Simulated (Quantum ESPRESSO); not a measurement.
**Geometry relaxation, with input and output: PbO (part 2 of 4)**

Continued. System: PbO (4 atoms in the cell). Method: Kohn-Sham DFT of a periodic cell, PBEsol, GBRV 1.5 PBEsol, no spin polarisation (Quantum ESPRESSO 7.5); cutoff 612.26 eV, 5×5×4 k-mesh, fermi-dirac of 0.05 eV. The structure derives from an entry of the Crystallography Open Database.

Geometry of the input (Å; fractional positions):
```
3.8304  0.0000  0.0000
0.0000  3.8304  0.0000
0.0000  0.0000  5.0100
Pb 0.5000  0.0000  0.7600
Pb 0.0000  0.5000  0.2400
O  0.5000  0.5000  0.0000
O  0.0000  0.0000  0.0000
```

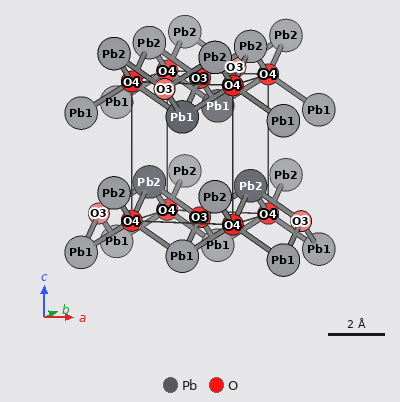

Fig. 1: The input geometry (ball-and-stick view of the cell of the calculation, seen slightly off an axis; neighbours outside the cell are drawn fainter; atoms are numbered from 1 in the order of the input). An atom can appear more than once, as a periodic image.

Log, continued:
```
    -8.7051  -8.6311  -6.1538  -6.1379  -6.0776  -6.0442  -6.0117  -5.9899
    -5.9705  -5.9565  -5.1716  -4.9551   1.2508   1.5594   5.2010   5.7449
     7.6070   8.0171   8.1826   8.6251  12.0340  12.0522  14.8764  15.6409
    16.5560  17.3259  18.9895  19.0041

          k = 0.4421 0.4421-0.4225 (  2530 PWs)   bands (ev):

    -8.7058  -8.6304  -6.1598  -6.1127  -6.0713  -6.0497  -6.0347  -6.0252
    -5.9848  -5.9847  -5.0980  -4.8942   1.2484   1.6107   4.8856   5.5368
     7.5520   7.8629   8.2331   8.6235  13.2006  13.4631  13.6419  15.0748
    15.8284  16.9814  19.0038  19.0069

     the Fermi energy is    10.6567 ev

!    total energy              =    -392.26021053 Ry
     estimated scf accuracy    <          6.7E-10 Ry
     smearing contrib. (-TS)   =      -0.00000001 Ry
     internal energy E=F+TS    =    -392.26021052 Ry

     The total energy is F=E-TS. E is the sum of the following terms:
     one-electron contribution =    -100.65572750 Ry
     hartree contribution      =      81.36581242 Ry
     xc contribution           =    -140.75178465 Ry
     ewald contribution        =    -232.21851078 Ry

     convergence has been achieved in  14 iterations

     negative rho (up, down):  3.146E-02 0.000E+00

     Forces acting on atoms (cartesian axes, Ry/au):

     atom    1 type  1   force =     0.00000000    0.00000000   -0.02343384
     atom    2 type  1   force =     0.00000000    0.00000000    0.02343384
     atom    3 type  2   force =     0.00000000    0.00000000   -0.00000000
     atom    4 type  2   force =     0.00000000    0.00000000    0.00000000

     Total force =     0.033140     Total SCF correction =     0.000186

     Computing stress (Cartesian axis) and pressure

     negative rho (up, down):  3.146E-02 0.000E+00
          total   stress  (Ry/bohr**3)                   (kbar)     P=       70.36
   0.00056467   0.00000000   0.00000000           83.07        0.00        0.00
   0.00000000   0.00056467   0.00000000            0.00       83.07        0.00
   0.00000000   0.00000000   0.00030549            0.00        0.00       44.94

     BFGS Geometry Optimization
     Energy error            =      1.1E-03 Ry
     Gradient error          =      2.3E-02 Ry/Bohr

     number of scf cycles    =   1
     number of bfgs steps    =   0

     energy             new  =    -392.2602105271 Ry

     new trust radius        =       0.0234338422 bohr
     new conv_thr            =       0.0000000008 Ry

ATOMIC_POSITIONS (crystal)
Pb               0.5000000000        0.0000000000        0.7575248193
Pb               0.0000000000        0.5000000000        0.2424751807
O                0.5000000000        0.5000000000       -0.0000000000
O                0.0000000000        0.0000000000        0.0000000000

     NEW-OLD atomic charge density approx. for the potential

     Check: negative core charge=   -0.000002

     negative rho (up, down):  3.132E-02 0.000E+00

     Self-consistent Calculation

     iteration #  1     ecut=    45.00 Ry     beta= 0.50
     Davidson diagonalization with overlap
     ethr =  1.00E-06,  avg # of iterations =  9.3

     negative rho (up, down):  3.144E-02 0.000E+00

     total energy              =    -392.26107537 Ry
     estimated scf accuracy    <       0.00006535 Ry

     iteration #  2     ecut=    45.00 Ry     beta= 0.50
     Davidson diagonalization with overlap
     ethr =  1.63E-07,  avg # of iterations =  2.2

     negative rho (up, down):  3.152E-02 0.000E+00

     total energy              =    -392.26108186 Ry
     estimated scf accuracy    <       0.00000715 Ry

     iteration #  3     ecut=    45.00 Ry     beta= 0.50
     Davidson diagonalization with overlap
     ethr =  1.79E-08,  avg # of iterations =  3.3

     negative rho (up, down):  3.154E-02 0.000E+00

     total energy              =    -392.26108282 Ry
     estimated scf accuracy    <       0.00000306 Ry

     iteration #  4     ecut=    45.00 Ry     beta= 0.50
     Davidson diagonalization with overlap
     ethr =  7.66E-09,  avg # of iterations =  2.0

     negative rho (up, down):  3.156E-02 0.000E+00

     total energy              =    -392.26108358 Ry
     estimated scf accuracy    <       0.00000038 Ry

     iteration #  5     ecut=    45.00 Ry     beta= 0.50
     Davidson diagonalization with overlap
     ethr =  9.46E-10,  avg # of iterations =  4.1

     negative rho (up, down):  3.157E-02 0.000E+00

     total energy              =    -392.26108370 Ry
     estimated scf accuracy    <       0.00000003 Ry

     iteration #  6     ecut=    45.00 Ry     beta= 0.50
     Davidson diagonalization with overlap
     ethr =  7.56E-11,  avg # of iterations =  5.4

     negative rho (up, down):  3.157E-02 0.000E+00

     total energy              =    -392.26108372 Ry
     estimated scf accuracy    <       0.00000003 Ry

     iteration #  7     ecut=    45.00 Ry     beta= 0.50
     Davidson diagonalization with overlap
     ethr =  7.48E-11,  avg # of iterations =  2.0

     negative rho (up, down):  3.157E-02 0.000E+00

     End of self-consistent calculation

          k = 0.0000 0.0000 0.0000 (  2533 PWs)   bands (ev):

    -9.1300  -8.3004  -6.2777  -6.2777  -6.2265  -6.1888  -6.0718  -5.9897
    -5.9800  -5.9800  -5.9612  -4.5003   2.1198   2.7936   5.1780   5.1780
     7.8665   8.0886   8.0886  10.0273  12.5516  15.4716  15.6034  15.6034
    16.5566  16.5566  17.2990  17.8330

          k = 0.0000 0.0000 0.2112 (  2504 PWs)   bands (ev):

    -9.1139  -8.2904  -6.2496  -6.2470  -6.2470  -6.1593  -6.0571  -6.0169
    -6.0169  -6.0047  -5.9761  -4.4886   1.0316   4.3907   5.2646   5.2646
     7.8534   8.0732   8.0732   9.4099  12.2092  14.4215  14.4215  15.1890
    17.4423  18.0387  18.0387  18.1342

          k = 0.0000 0.0000-0.4225 (  2548 PWs)   bands (ev):

    -9.0977  -8.2803  -6.2726  -6.2011  -6.2011  -6.1195  -6.0691  -6.0691
    -6.0317  -6.0296  -6.0017  -4.4772   0.5312   5.3557   5.3557   5.7274
     7.8403   8.0546   8.0546   8.3775  12.1755  13.8212  13.8212  14.4610
    18.4929  18.6439  18.9712  18.9950

          k = 0.0000 0.2210 0.0000 (  2535 PWs)   bands (ev):

    -9.0188  -8.3550  -6.2591  -6.2518  -6.1928  -6.1459  -6.0868  -5.9964
    -5.9960  -5.9838  -5.8738  -4.6028   2.0287   2.8867   5.2753   5.4420
     7.1608   7.7597   7.7889   9.8427  13.4509  13.7095  15.6015  15.8487
    16.1192  16.8013  17.7372  18.9756

          k = 0.0000 0.2210 0.2112 (  2532 PWs)   bands (ev):

    -9.0103  -8.3501  -6.2404  -6.2355  -6.2034  -6.1226  -6.0943  -6.0248
    -6.0118  -5.9630  -5.8872  -4.5927   1.2213   3.8761   5.3304   5.5123
     7.2464   7.7748   7.8425   9.4578  12.8246  13.1414  14.8204  16.4242
    16.6235  18.0053  18.1691  18.9737

          k = 0.0000 0.2210-0.4225 (  2528 PWs)   bands (ev):

    -9.0018  -8.3453  -6.2269  -6.2177  -6.1966  -6.1356  -6.0782  -6.0520
    -5.9867  -5.9861  -5.8990  -4.5829   0.7864   4.6826   5.1248   5.5858
     7.3986   7.7582   8.4694   8.5355  12.1905  12.9809  14.2798  16.3560
    17.7689  18.6630  18.7120  18.9955

          k = 0.0000 0.4421 0.0000 (  2552 PWs)   bands (ev):

    -8.7695  -8.5219  -6.2074  -6.1885  -6.1645  -6.1251  -6.0479  -6.0274
    -6.0229  -5.9921  -5.5283  -4.9875   2.1262   2.6629   5.7672   6.1411
     6.5124   7.0326   7.3888   8.5437  13.1279  13.4967  16.2984  16.4970
    16.9596  17.0363  18.4698  18.9751

          k = 0.0000 0.4421 0.2112 (  2531 PWs)   bands (ev):

    -8.7738  -8.5266  -6.2178  -6.1921  -6.1672  -6.1638  -6.0284  -6.0042
    -5.9869  -5.9738  -5.5233  -4.9777   1.8018   2.8342   5.5044   6.1740
     6.4279   7.0322   7.8774   8.7111  12.7298  13.4627  15.9247  16.5052
    17.3123  17.3337  18.9081  18.9751

          k = 0.0000 0.4421-0.4225 (  2540 PWs)   bands (ev):

    -8.7779  -8.5313  -6.2332  -6.2060  -6.1757  -6.1652  -5.9963  -5.9939
    -5.9636  -5.9593  -5.5169  -4.9681   1.5617   2.9343   5.2982   6.2080
     6.3286   7.0309   8.5831   8.6321  12.3421  13.4078  15.5733  17.2279
    17.3644  17.6749  18.7649  18.9669

          k = 0.2210 0.2210 0.0000 (  2525 PWs)   bands (ev):

    -8.9275  -8.3988  -6.2580  -6.1981  -6.1631  -6.1123  -6.1020  -5.9995
    -5.9931  -5.9694  -5.8025  -4.6699   1.8413   2.8310   5.0889   6.1144
     6.6907   7.0162   8.3897   9.6226  13.3708  13.5952  14.5874  15.1913
    16.6636  17.1243  18.9732  18.9756

          k = 0.2210 0.2210 0.2112 (  2529 PWs)   bands (ev):

    -8.9238  -8.3957  -6.2306  -6.2142  -6.1698  -6.1103  -6.0718  -6.0234
    -6.0095  -5.9856  -5.7708  -4.6540   1.3077   3.4024   4.8879   6.2010
     6.9057   7.2780   8.3902   9.2219  12.9050  13.4412  13.6837  16.5082
    17.1620  17.5223  18.9688  18.9714

          k = 0.2210 0.2210-0.4225 (  2518 PWs)   bands (ev):

    -8.9202  -8.3927  -6.2276  -6.1999  -6.1626  -6.0923  -6.0664  -6.0651
    -6.0325  -5.9862  -5.7400  -4.6385   0.9611   3.9351   4.5604   6.3254
     6.7582   8.2624   8.3911   8.4810  12.1372  13.4978  13.5769  17.2629
    17.3067  17.4649  18.9669  18.9747

          k = 0.2210 0.4421 0.0000 (  2521 PWs)   bands (ev):

    -8.7280  -8.5322  -6.1914  -6.1541  -6.1368  -6.1315  -6.0377  -6.0020
    -5.9928  -5.9754  -5.4691  -4.9757   1.7713   2.3078   5.4808   6.2710
     6.8229   6.9778   8.1939   8.5662  12.5737  12.8859  15.1411  15.8477
    17.2731  17.5318  18.6942  18.9771

          k = 0.2210 0.4421 0.2112 (  2532 PWs)   bands (ev):

    -8.7313  -8.5342  -6.1932  -6.1842  -6.1287  -6.1195  -6.0386  -6.0283
    -5.9789  -5.9706  -5.4245  -4.9448   1.6144   2.4225   5.0028   5.9616
     7.1325   7.5174   8.1914   8.5233  12.6099  13.0357  14.6525  15.9026
    17.1551  17.9846  18.9611  18.9786

          k = 0.2210 0.4421-0.4225 (  2536 PWs)   bands (ev):

    -8.7346  -8.5363  -6.2165  -6.1793  -6.1350  -6.1223  -6.0206  -6.0079
    -5.9931  -5.9855  -5.3803  -4.9148   1.4774   2.5240   4.6960   5.7435
     7.2191   8.0034   8.2587   8.4020  12.5959  13.6555  14.0908  15.6647
    16.8686  17.8270  18.9764  18.9784

          k = 0.4421 0.4421 0.0000 (  2515 PWs)   bands (ev):

    -8.6476  -8.5759  -6.1728  -6.1709  -6.0904  -6.0538  -5.9772  -5.9691
    -5.9594  -5.9526  -5.2699  -5.0397   1.3009   1.5536   5.6591   6.0230
     7.3726   8.1502   8.2563   8.6756  11.2734  11.4981  14.8610  15.2786
    17.7231  18.1806  18.4474  18.8350

          k = 0.4421 0.4421 0.2112 (  2526 PWs)   bands (ev):

    -8.6482  -8.5750  -6.1654  -6.1504  -6.0891  -6.0547  -6.0287  -6.0049
    -5.9836  -5.9698  -5.1844  -4.9708   1.2969   1.6057   5.2207   5.7699
     7.5772   7.9814   8.2308   8.6737  11.9784  11.9887  14.8505  15.6148
    16.5300  17.2943  18.9658  18.9766

          k = 0.4421 0.4421-0.4225 (  2530 PWs)   bands (ev):

    -8.6488  -8.5742  -6.1723  -6.1248  -6.0870  -6.0589  -6.0487  -6.0433
    -5.9987  -5.9974  -5.1083  -4.9077   1.2927   1.6598   4.8978   5.5542
     7.5135   7.8348   8.2834   8.6721  13.1384  13.4007  13.6317  15.0561
    15.8264  16.9689  18.9759  18.9788

     the Fermi energy is    10.6178 ev

!    total energy              =    -392.26108372 Ry
     estimated scf accuracy    <          7.1E-10 Ry
     smearing contrib. (-TS)   =      -0.00000002 Ry
     internal energy E=F+TS    =    -392.26108370 Ry

     The total energy is F=E-TS. E is the sum of the following terms:
     one-electron contribution =     -99.26737888 Ry
     hartree contribution      =      80.67013910 Ry
     xc contribution           =    -140.73311104 Ry
     ewald contribution        =    -232.93073289 Ry

     convergence has been achieved in   7 iterations

     negative rho (up, down):  3.157E-02 0.000E+00

     Forces acting on atoms (cartesian axes, Ry/au):

     atom    1 type  1   force =     0.00000000    0.00000000   -0.01369343
     atom    2 type  1   force =     0.00000000    0.00000000    0.01369343
     atom    3 type  2   force =     0.00000000    0.00000000   -0.00000000
     atom    4 type  2   force =     0.00000000    0.00000000    0.00000000

     Total force =     0.019365     Total SCF correction =     0.000189

     Computing stress (Cartesian axis) and pressure

     negative rho (up, down):  3.157E-02 0.000E+00
          total   stress  (Ry/bohr**3)                   (kbar)     P=       61.89
   0.00051626   0.00000000   0.00000000           75.94        0.00        0.00
   0.00000000   0.00051626   0.00000000            0.00       75.94        0.00
   0.00000000   0.00000000   0.00022963            0.00        0.00       33.78

     Energy error            =      8.7E-04 Ry
     Gradient error          =      1.4E-02 Ry/Bohr

     number of scf cycles    =   2
     number of bfgs steps    =   1

     energy             old  =    -392.2602105271 Ry
     energy             new  =    -392.2610837212 Ry

     CASE: energy            _new < energy            _old

     new trust radius        =       0.0257772264 bohr
     new conv_thr            =       0.0000000003 Ry

ATOMIC_POSITIONS (crystal)
Pb               0.5000000000        0.0000000000        0.7548021205
Pb               0.0000000000        0.5000000000        0.2451978795
O                0.5000000000        0.5000000000       -0.0000000000
O                0.0000000000        0.0000000000        0.0000000000

     NEW-OLD atomic charge density approx. for the potential

     Check: negative core charge=   -0.000002

     negative rho (up, down):  3.115E-02 0.000E+00

     Self-consistent Calculation

     iteration #  1     ecut=    45.00 Ry     beta= 0.50
     Davidson diagonalization with overlap
     ethr =  1.00E-06,  avg # of iterations =  8.9

     negative rho (up, down):  3.126E-02 0.000E+00

     total energy              =    -392.26151184 Ry
     estimated scf accuracy    <       0.00008001 Ry

     iteration #  2     ecut=    45.00 Ry     beta= 0.50
     Davidson diagonalization with overlap
     ethr =  2.00E-07,  avg # of iterations =  2.6

     negative rho (up, down):  3.134E-02 0.000E+00

     total energy              =    -392.26151971 Ry
     estimated scf accuracy    <       0.00000886 Ry

     iteration #  3     ecut=    45.00 Ry     beta= 0.50
     Davidson diagonalization with overlap
     ethr =  2.21E-08,  avg # of iterations =  3.0

     negative rho (up, down):  3.136E-02 0.000E+00

     total energy              =    -392.26152069 Ry
     estimated scf accuracy    <       0.00000419 Ry

     iteration #  4     ecut=    45.00 Ry     beta= 0.50
     Davidson diagonalization with overlap
     ethr =  1.05E-08,  avg # of iterations =  2.0

     negative rho (up, down):  3.138E-02 0.000E+00

     total energy              =    -392.26152170 Ry
     estimated scf accuracy    <       0.00000047 Ry

     iteration #  5     ecut=    45.00 Ry     beta= 0.50
     Davidson diagonalization with overlap
     ethr =  1.18E-09,  avg # of iterations =  4.6

     negative rho (up, down):  3.139E-02 0.000E+00

     total energy              =    -392.26152185 Ry
     estimated scf accuracy    <       0.00000004 Ry

     iteration #  6     ecut=    45.00 Ry     beta= 0.50
     Davidson diagonalization with overlap
     ethr =  9.27E-11,  avg # of iterations =  5.3

     negative rho (up, down):  3.139E-02 0.000E+00

     total energy              =    -392.26152186 Ry
     estimated scf accuracy    <       0.00000003 Ry

     iteration #  7     ecut=    45.00 Ry     beta= 0.50
     Davidson diagonalization with overlap
     ethr =  7.73E-11,  avg # of iterations =  2.0

     negative rho (up, down):  3.139E-02 0.000E+00

     total energy              =    -392.26152187 Ry
     estimated scf accuracy    <          4.2E-10 Ry

     iteration #  8     ecut=    45.00 Ry     beta= 0.50
     Davidson diagonalization with overlap
     ethr =  1.06E-12,  avg # of iterations =  6.1

     negative rho (up, down):  3.139E-02 0.000E+00

     End of self-consistent calculation

          k = 0.0000 0.0000 0.0000 (  2533 PWs)   bands (ev):

    -9.0567  -8.2358  -6.2850  -6.2850  -6.2391  -6.1998  -6.0888  -6.0068
    -5.9930  -5.9930  -5.9803  -4.5400   2.1277   2.7057   5.2384   5.2384
     7.8839   8.1534   8.1534  10.0200  12.5744  15.5127  15.5127  15.5532
    16.5435  16.5435  17.2237  17.7781

          k = 0.0000 0.0000 0.2112 (  2504 PWs)   bands (ev):

    -9.0398  -8.2251  -6.2637  -6.2533  -6.2533  -6.1695  -6.0738  -6.0310
    -6.0310  -6.0229  -5.9955  -4.5276   0.9944   4.3523   5.3279   5.3279
     7.8708   8.1374   8.1374   9.3880  12.2505  14.3501  14.3501  15.2030
    17.4469  18.0033  18.0033  18.0762

          k = 0.0000 0.0000-0.4225 (  2548 PWs)   bands (ev):

    -9.0227  -8.2141  -6.2882  -6.2040  -6.2040  -6.1267  -6.0866  -6.0866
    -6.0511  -6.0456  -6.0240  -4.5156   0.4887   5.4221   5.4221   5.7061
     7.8578   8.1180   8.1180   8.3378  12.2330  13.7481  13.7481  14.4442
    18.4301  18.6788  18.9396  18.9568

          k = 0.0000 0.2210 0.0000 (  2535 PWs)   bands (ev):

    -8.9469  -8.2905  -6.2694  -6.2587  -6.2061  -6.1575  -6.1009  -6.0119
    -6.0115  -6.0036  -5.8893  -4.6380   2.0449   2.8163   5.3288   5.5023
     7.1950   7.7948   7.8525   9.8168  13.4550  13.6552  15.6119  15.7608
    16.1890  16.7810  17.6627  18.9438
```

The PBEsol relaxation behind this (4 atoms in its input) needed 55 s (wall time) on 2 MPI ranks of Arm Neoverse V2. Command: `OMP_NUM_THREADS=1 mpirun -n 2 pw.x -nk 2 -in pw.in > pw.out`. The host was shared with other jobs, which can slow a run.
